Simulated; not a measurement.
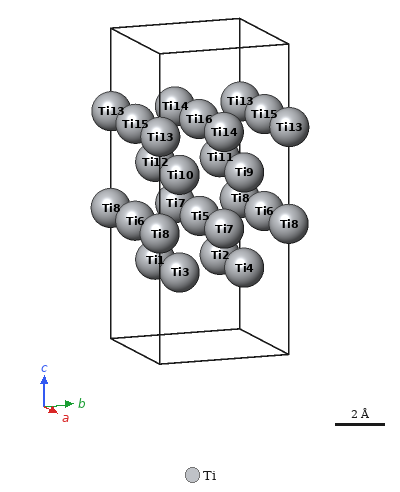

Figure 1. The structure (spheres-only view of the cell of the calculation, with the vacuum cut short, seen slightly off an axis; atoms are numbered from 1 in the order of the input). An atom can appear more than once, as a periodic image.

Single-point calculation of Ti (part 1 of 2)

Ti (slab, 16 atoms in the cell), computed with DFT PBE+D3(BJ), scalar-relativistic, plane waves, PAW, no spin polarisation.

The structure derives from an entry of the Crystallography Open Database. It belongs to a series of runs on one base structure; here: the slab at its places in the relaxed adsorbed structure. Figures and captions count atoms from 1; the log counts them from 0 in places.

### The program's output
```
Engine: dft, x86_64-unknown-linux-gnu
Pseudopotentials: kind: paw
Pseudopotential: Ti, paw, valence charge 12, recommended cutoff 420 eV (normal), Ti.paw
Functional definition: PBE
  parameter kappa = 0.804
  parameter beta = 0.06672455060314922
  exchange = pbe_x(kappa = kappa, mu = beta*pi^2/3)
  correlation = pbe_c(beta = beta)
Crystal: 16 atoms, lattice volume = 834.279 Å³
Basis set: ecut = 420 eV, 16385 PW (Γ), exchange–correlation on 80×80×360 points (8 copies of the dense FFT grid, shifted against one another)
Bands: 116, of which v1, the nominal top of the filled ones, is band 96 counted from 1 (95 counted from 0)
Symmetry: 8 space group operations
Space group: P4mm (ITA 99), of the structure as read, at distance tolerance 9.4e-5 Å
k-points: 6 of 16
Non-local potential: Ti, projectors of the file, l = 0: 3, l = 1: 2, l = 2: 3, l = 3: 1
PAW form: soft (Blöchl's): semilocal exchange-correlation on the pseudo side does not see the compensation charge
PAW one-centre angular grid: Ti, 590 points (default); XC on 64 Gauss nodes
Initial density: superposition of atomic densities (neutral atoms: chi_scale 0, normalization atom), corrected by the library's trained network
Initial wavefunctions: pseudopotential atomic-orbital guess
Functional: x = pbe(κ = 0.804, μ = 0.2195149727645171), c = pbe(β = 0.06672455060314922)
SCF iter   1: F=—  HF=-39993.968980 eV  |F-HF|=—  |Δ(HF+E_count)|=         —  Δρ=2.73e-3  dr2=2.49e-1  ethr=1.77e-3  p=0.000 e·Å  D=6.07e-6 V/Å  ΔV_dip=-0.00 eV  dr2_dipole=7.10e-3  V_vac-E_F(+/−)=3.77/3.77 eV  ⟨swp⟩=9.7  Hψ=3179  notcnv=0
efield: sawtooth ramp at fractional position 0.9120 (placed from the atoms, in the widest stretch of the axis that holds none; the zero of the levels goes with the place), width 0.0400; the density the first Hamiltonian is built on has a dipole p = 0.000 e·Å; the dipole correction subtracts the counter field D = 6.07e-6 V/Å, which shifts the + side's vacuum level by -0.00 eV against the − side's; the planar-averaged density in the ramp window peaks in size at 8.2e-6 e/Å³
preconditioner: auto → LDOS  [metal: Δε(μ)=0.015 eV  Ē_g=2.174 eV  σ=0.100 eV  W_gap=0.09  n_scr=120 (ndim 8)  ℏωp=10.3 eV  f_vac=0.595  D(μ)=43.57/eV (n_scr^D=388)  β→1.0]
SCF iter   2: F=—  HF=-39993.959488 eV  |F-HF|=—  |Δ(HF+E_count)|=   9.49e-3  Δρ=1.76e-3  dr2=7.78e-2  ethr=1.30e-4  p=0.000 e·Å  D=1.00e-4 V/Å  ΔV_dip=-0.00 eV  dr2_dipole=1.39e-4  V_vac-E_F(+/−)=4.00/4.00 eV  ⟨swp⟩=2.2  Hψ=1088  notcnv=0  defer=4
SCF iter   3: F=—  HF=-39993.967909 eV  |F-HF|=—  |Δ(HF+E_count)|=   8.42e-3  Δρ=6.18e-4  dr2=1.24e-2  ethr=4.05e-5  p=0.000 e·Å  D=1.45e-5 V/Å  ΔV_dip=-0.00 eV  dr2_dipole=1.98e-5  V_vac-E_F(+/−)=4.02/4.02 eV  ⟨swp⟩=2.0  Hψ=876  notcnv=0  defer=4
SCF iter   4: F=—  HF=-39993.967092 eV  |F-HF|=—  |Δ(HF+E_count)|=   8.18e-4  Δρ=2.48e-4  dr2=3.13e-3  ethr=6.45e-6  p=-0.000 e·Å  D=-3.99e-5 V/Å  ΔV_dip=0.00 eV  dr2_dipole=6.69e-6  V_vac-E_F(+/−)=4.05/4.05 eV  ⟨swp⟩=2.0  Hψ=867  notcnv=0  defer=4
SCF iter   5: F=—  HF=-39993.967044 eV  |F-HF|=—  |Δ(HF+E_count)|=   4.80e-5  Δρ=1.02e-4  dr2=4.30e-4  ethr=1.63e-6  p=-0.000 e·Å  D=-9.21e-5 V/Å  ΔV_dip=0.00 eV  dr2_dipole=5.48e-8  V_vac-E_F(+/−)=4.08/4.08 eV  ⟨swp⟩=2.2  Hψ=769  notcnv=0  defer=4
SCF iter   6: F=—  HF=-39993.967161 eV  |F-HF|=—  |Δ(HF+E_count)|=   1.17e-4  Δρ=7.91e-5  dr2=1.41e-4  ethr=2.24e-7  p=-0.001 e·Å  D=-1.29e-4 V/Å  ΔV_dip=0.00 eV  dr2_dipole=7.74e-9  V_vac-E_F(+/−)=4.09/4.09 eV  ⟨swp⟩=2.3  Hψ=894  notcnv=0  defer=4
SCF iter   7: F=—  HF=-39993.967182 eV  |F-HF|=—  |Δ(HF+E_count)|=   2.15e-5  Δρ=2.64e-5  dr2=1.69e-5  ethr=7.36e-8  p=-0.001 e·Å  D=-1.42e-4 V/Å  ΔV_dip=0.00 eV  dr2_dipole=1.76e-7  V_vac-E_F(+/−)=4.10/4.10 eV  ⟨swp⟩=2.2  Hψ=849  notcnv=0  defer=4
SCF iter   8: F=—  HF=-39993.966692 eV  |F-HF|=—  |Δ(HF+E_count)|=   4.90e-4  Δρ=1.01e-5  dr2=1.01e-6  ethr=8.80e-9  p=-0.001 e·Å  D=-1.44e-4 V/Å  ΔV_dip=0.00 eV  dr2_dipole=9.04e-9  V_vac-E_F(+/−)=4.10/4.10 eV  ⟨swp⟩=3.0  Hψ=915  notcnv=0  defer=1
SCF iter   9: F=—  HF=-39993.966693 eV  |F-HF|=—  |Δ(HF+E_count)|=   1.23e-6  Δρ=4.58e-6  dr2=2.24e-7  ethr=5.25e-10  p=-0.001 e·Å  D=-1.44e-4 V/Å  ΔV_dip=0.00 eV  dr2_dipole=2.39e-9  V_vac-E_F(+/−)=4.11/4.10 eV  ⟨swp⟩=3.2  Hψ=943  notcnv=0  defer=1
SCF iter  10: F=-39993.966694 eV  HF=-39993.966694 eV  |F-HF|=9.48e-8  |Δ(HF+E_count)|=   5.41e-7  Δρ=2.58e-6  dr2=8.79e-8  ethr=5.21e-11  p=-0.001 e·Å  D=-1.42e-4 V/Å  ΔV_dip=0.00 eV  dr2_dipole=2.60e-11  V_vac-E_F(+/−)=4.11/4.10 eV  ⟨swp⟩=13.8  Hψ=2779  notcnv=0
SCF 1 converged in 10 iterations: F = -39993.966694 eV  dr2 = 8.79e-8
  greatest PAW one-centre occupation: 0.999 electrons in one spin orbital (limit 2), on the Ti atom at site 11 (counted from 0), in its partial waves of l = 0
```

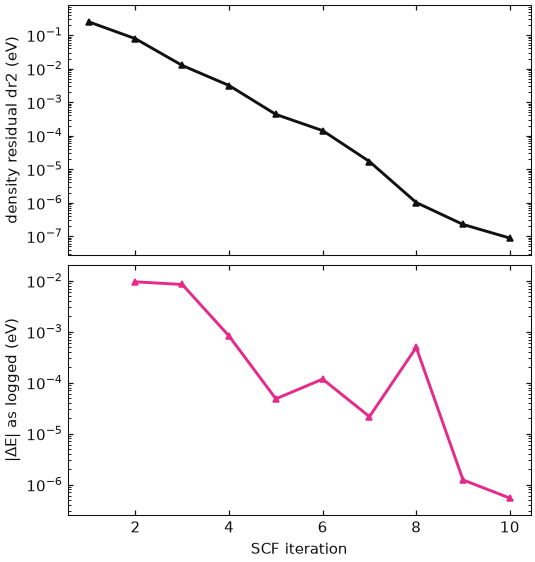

Figure 2. Convergence of the self-consistent field: density residual dr2 and size of the energy change against the SCF iteration. The residual falls at every step.

```
SCF converged after 10 iterations
Free energy (F): -39993.966694 eV
Harris-Foulkes:  -39993.966694 eV  (|F-HF|=9.48e-8)
Internal energy: -39993.748476 eV  (E = F + TS)
E sigma→0 (E₀):  -39993.857585 eV
Entropy (-TS):   -0.218218 eV (-13.639 meV/atom)
Fermi energy:    1.811071 eV
Dipole field:    D = -0.000138 V/Å  (p = -0.000638 e·Å, saw-weighted, corrected)
Work function:   Φ+ = 4.1052 eV   Φ− = 4.1017 eV
Levels:          The Fermi level and band energies are counted from a zero that moves with the ramp; work functions are not
--- Per-component energies (eV) ---
  E_band       = -4712.839662
  E_kinetic    = 4354.390966
  E_local      = -218733.221549  (includes V_loc(G=0)·N_el)
  E_nonlocal   = 140.096835
  E_hartree    = 107103.646249
  E_xc         = -1550.852348
  E_vxc        = -1939.303405  (∫ρ·V_xc dr)
  E_paw        = -16766.201076  (= ΣΔE_a)
  E_vpaw       = -2742.078941  (= ΣTr[D̂ρ^β])
  E_aug_tail   = 0.001843  (compensation charges beyond the density's cutoff)
  E_efield     = 0.000000  (sawtooth field / dipole correction)
  E_vefield    = 0.000079  (∫n·V_field dr)
  E_ewald      = 85465.483515
  E_disp       = -7.092913  (pairwise vdW)
  E_smearing   = -0.218218  (= −TS)
  E_closure    = 0.000000  (closes the sum)
  Σ components = -39993.966694   (vs F -39993.966694, Δ=0.00e0)
--- Forces (eV/Å), atoms counted from 1 ---
  atom   1  Ti     0.00000000     0.00000000     0.38536336
  atom   2  Ti    -0.00000000     0.00000000     0.46366496
  atom   3  Ti     0.00000000     0.00000000     0.46366496
  atom   4  Ti     0.00000000     0.00000000     0.50202770
  atom   5  Ti    -0.02212651    -0.02212651    -0.51816161
  atom   6  Ti    -0.02212651     0.02212651    -0.51816161
  atom   7  Ti     0.02212651    -0.02212651    -0.51816161
  atom   8  Ti     0.02212651     0.02212651    -0.51816161
  atom   9  Ti     0.00000000     0.00000000     0.93244424
  atom  10  Ti     0.00000000     0.00000000     0.32363378
  atom  11  Ti    -0.00000000     0.00000000     0.32363378
  atom  12  Ti     0.00000000     0.00000000     0.20259828
  atom  13  Ti    -0.15875312    -0.15875312    -0.38110378
  atom  14  Ti    -0.15875312     0.15875312    -0.38110378
  atom  15  Ti     0.15875312    -0.15875312    -0.38110378
  atom  16  Ti     0.15875312     0.15875312    -0.38110378
  max |Σ_I F_I| component: 3.05e-5 eV/Å
--- Band table (eV; the first three rows and the last of 6) ---
  k-point 0: bands = ["-54.9853", "-54.9786", "-54.9244", "-54.9228", "-54.9176", "-54.9176", "-54.8717", "-54.8679", "-54.7294", "-54.6507", "-54.6452", "-54.6452", "-54.6383", "-54.6364", "-54.5953", "-54.5870", "-31.4696", "-31.4610", "-31.4610", "-31.4599", "-31.4264", "-31.4150", "-31.4150", "-31.4088", "-31.4007", "-31.4007", "-31.3969", "-31.3755", "-31.3711", "-31.3711", "-31.2377", "-31.2326", "-31.1521", "-31.1521", "-31.1124", "-31.0970", "-31.0941", "-31.0941", "-31.0160", "-31.0004", "-31.0004", "-30.9924", "-30.9924", "-30.9797", "-30.9797", "-30.9391", "-30.9391", "-30.9380", "-30.9300", "-30.8579", "-30.8562", "-30.7966", "-30.7966", "-30.7889", "-30.7882", "-30.7833", "-30.7833", "-30.7220", "-30.7142", "-30.7137", "-30.7088", "-30.7088", "-30.6744", "-30.6744", "-3.8458", "-2.6400", "-1.3708", "-0.8577", "-0.6324", "-0.6292", "-0.6242", "-0.6242", "-0.5620", "-0.5613", "0.0675", "0.0686", "0.0686", "0.0797", "0.0925", "0.0999", "0.1967", "0.2663", "0.2663", "0.7024", "1.0396", "1.0396", "1.4596", "1.4662", "1.4662", "1.4679", "1.5775", "1.6976", "1.8438", "1.9173", "1.9173", "1.9182", "1.9328", "2.2780", "2.3028", "2.3028", "2.3184", "2.3415", "2.3834", "2.3834", "2.4702", "2.4891", "2.4891", "2.5137", "2.8266", "2.8372", "2.8372", "2.8439", "2.9381", "2.9381", "3.3096", "3.3171"]
  k-point 1: bands = ["-54.9770", "-54.9701", "-54.9319", "-54.9264", "-54.9169", "-54.9106", "-54.8785", "-54.8750", "-54.7207", "-54.6664", "-54.6433", "-54.6379", "-54.6317", "-54.6314", "-54.6026", "-54.5936", "-31.4496", "-31.4438", "-31.4257", "-31.4168", "-31.4034", "-31.3973", "-31.3947", "-31.3932", "-31.3930", "-31.3781", "-31.3660", "-31.3604", "-31.3476", "-31.3460", "-31.2516", "-31.2473", "-31.1308", "-31.1294", "-31.1170", "-31.1089", "-31.0983", "-31.0907", "-31.0685", "-31.0593", "-30.9924", "-30.9911", "-30.9861", "-30.9826", "-30.9716", "-30.9627", "-30.9580", "-30.9471", "-30.9422", "-30.8574", "-30.8445", "-30.8440", "-30.8161", "-30.8020", "-30.7928", "-30.7775", "-30.7670", "-30.7620", "-30.7507", "-30.7354", "-30.7268", "-30.7068", "-30.6916", "-30.6753", "-3.5094", "-2.3294", "-1.4022", "-1.0899", "-0.7911", "-0.5925", "-0.4039", "-0.4033", "-0.3808", "-0.3734", "-0.1560", "0.2407", "0.2424", "0.2704", "0.2778", "0.3510", "0.3629", "0.3984", "0.4131", "0.8353", "1.0251", "1.0292", "1.0967", "1.2197", "1.2227", "1.5486", "1.6202", "1.7207", "1.7454", "1.7719", "1.7746", "1.8009", "1.8806", "1.9216", "1.9311", "1.9926", "2.2634", "2.2661", "2.2903", "2.4478", "2.5399", "2.5908", "2.5981", "2.6018", "2.8172", "2.9402", "2.9647", "2.9713", "2.9769", "3.0160", "3.1165", "3.1538"]
```

The PBE+D3(BJ) single point behind this (16 atoms in its input) took 6.7 s (wall time) on 4 threads of Intel Xeon 6975P-C (Granite Rapids), with a peak memory of 1.9 GiB. Command: `dft run input.yaml --threads 4 --pin off --max-ram 10240MiB --backend cpu --events-out ev --progress --plain --runs-dir out`. The host was shared with other jobs. The program was a development build.
